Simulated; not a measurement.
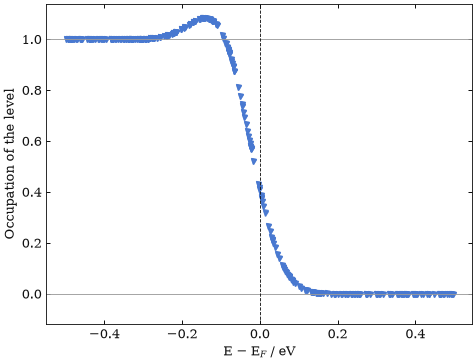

Occupations of the one-electron levels of the k mesh against their energy, from a run on AlCr$_{2}$, space group I4/mmm (No. 139), 3 atoms in the cell, with the program.

Name the smearing function and its width.

Answer. cold (Marzari-Vanderbilt) smearing with a width of 0.1 eV. The occupations overshoot 1 below the Fermi level (up to 1.08) but never turn negative, and they are not symmetric about it.

The run behind this (3 atoms in its input) needed 36 s on one thread of Arm Neoverse V2. The host was shared, so the time is rough. The program was a development build.
